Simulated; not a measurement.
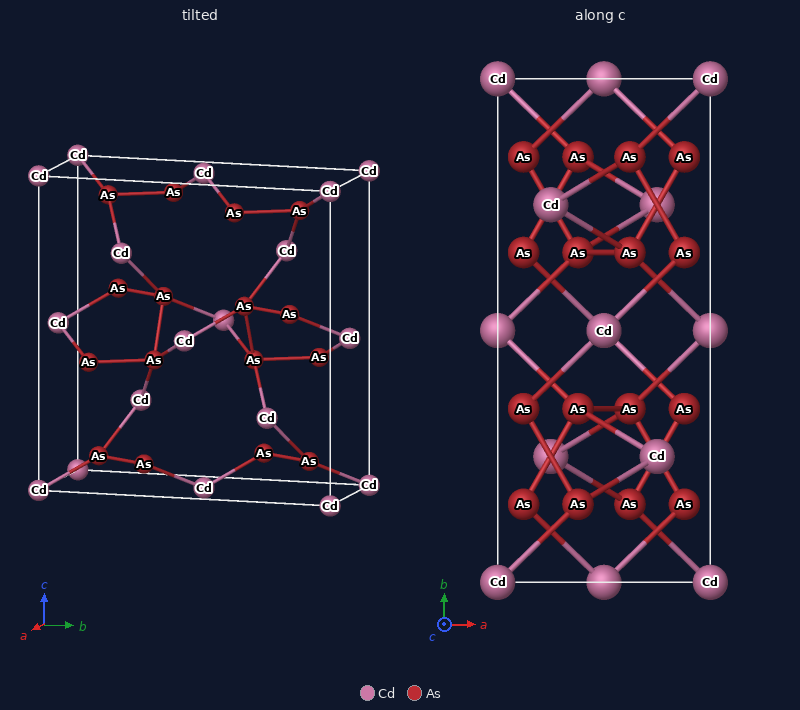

The figure gives a ball-and-stick picture of the atoms, viewed slightly off an axis and along the c axis. The conventional unit cell is outlined; an atom on or near a face, edge or corner is repeated at each equivalent position.

CdAs$_{2}$, space group F222 (No. 22), a = 4.709 Å, b = 11.145 Å, c = 11.625 Å, α = 90.00°, β = 90.00°, γ = 90.00°. Starting structure: a structure listed in the Materials Project. The cell was then strained or its atoms displaced on purpose. A calculation with the program used it as input.

This one geometry was computed with an electronic-structure code (DFT, plane waves, PAW) at three levels of theory: HSE06, PBE and r2SCAN. It was relaxed with r2SCAN and then strained.

Which level gives the highest pressure at this volume, and what does that say about its equilibrium volume?

Answer. Highest: PBE (1.9 GPa), which points to the largest equilibrium volume. Lowest, with the smallest volume: HSE06 (0.0 GPa) and r2SCAN (0.1 GPa). Levels within 0.5 GPa of each other can't be told apart.

How does the band gap change with the level of theory?

Answer. PBE: a gap of 0.22 eV, indirect; r2SCAN: a gap of 0.61 eV, indirect; HSE06: a gap of 0.91 eV, indirect.

Collect the results in a table.

Answer.
| level | cutoff (eV) | k-mesh of the run's cell | gap (eV) | pressure (GPa) |
| --- | --- | --- | --- | --- |
| HSE06 | 420 | 4×4×4 | 0.91 | 0.0 |
| PBE | 420 | 6×6×6 | 0.22 | 1.9 |
| r2SCAN | 500 | 6×6×6 | 0.61 | 0.1 |

Gaps are taken on the k-mesh, the band path or extra points of each run.

Wall time of the runs with 6 atoms in the input: PBE single point, 14 s; r2SCAN single point, 34 s; HSE06 single point, 3.8 min. They ran on 4 threads of Arm Neoverse V1. Launch command: `dft run input.yaml --threads 4 --pin off --max-ram 4608MiB --backend cpu --events-out ev --progress --plain --runs-dir out`. This isn't a like-for-like benchmark. The hosts were shared, so the times are rough. The program was a development build.
